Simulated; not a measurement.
System: CsCl-type NaCl, space group Pm-3m, 2 atoms in the cell. The cell is scaled uniformly. Level of theory: LDA, built-in PAW, no spin polarisation, no spin-orbit coupling, 8×8×8 k mesh, 420 eV cutoff, Fermi-Dirac smearing of 0.05 eV.

At 21.48 Å³/atom the lowest conduction levels at the points plotted lie 3.60 eV (Γ), 5.19 eV (M), 6.54 eV (X) and 6.75 eV (R) above the valence top at M.

Q: How does each level move from 20.19 Å³/atom to 22.77 Å³/atom?

A: Γ falls by 0.38 eV, M rises by 0.03 eV, X falls by 0.37 eV and R stays within 0.01 eV. Straight lines against ln V have slopes of −3.1 eV at Γ, +0.2 eV at M, −3.1 eV at X and +0.1 eV at R. The lowest is the one at Γ, over the whole range, so among these points the gap stays indirect.

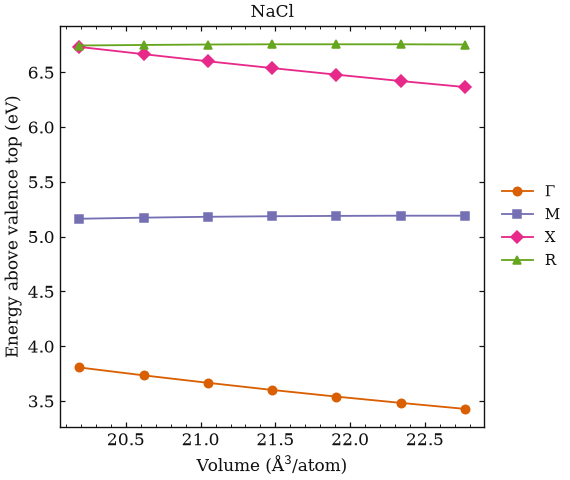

Lowest conduction level at each named k point, counted from the valence-band top at M.

| volume | Γ (eV) | M (eV) | X (eV) | R (eV) |
| --- | --- | --- | --- | --- |
| 20.19 Å³/atom | 3.81 | 5.16 | 6.73 | 6.74 |
| 20.62 Å³/atom | 3.73 | 5.17 | 6.67 | 6.75 |
| 21.05 Å³/atom | 3.67 | 5.18 | 6.60 | 6.75 |
| 21.48 Å³/atom | 3.60 | 5.19 | 6.54 | 6.75 |
| 21.91 Å³/atom | 3.54 | 5.19 | 6.48 | 6.75 |
| 22.34 Å³/atom | 3.48 | 5.19 | 6.42 | 6.76 |
| 22.77 Å³/atom | 3.43 | 5.19 | 6.36 | 6.75 |

The PAW data sets were made with another functional. LDA, GGA and most meta-GGA functionals understate gaps. The usual form of NaCl is rocksalt.

Wall time of the runs with 2 atoms in the input: LDA single point (6 runs), 0.74 to 1.4 s each on one thread of Intel Xeon at 2.3 GHz; LDA band structure, 1.9 s on 2 threads of Intel Xeon at 2.7 GHz. Launch command of the longest: `dft run input.yaml --threads 2 --pin off --max-ram 5632MiB --backend cpu --events-out ev --progress --plain --runs-dir out`. Each time covers all that its run computed. The hosts were shared with other jobs. The program was a development build.
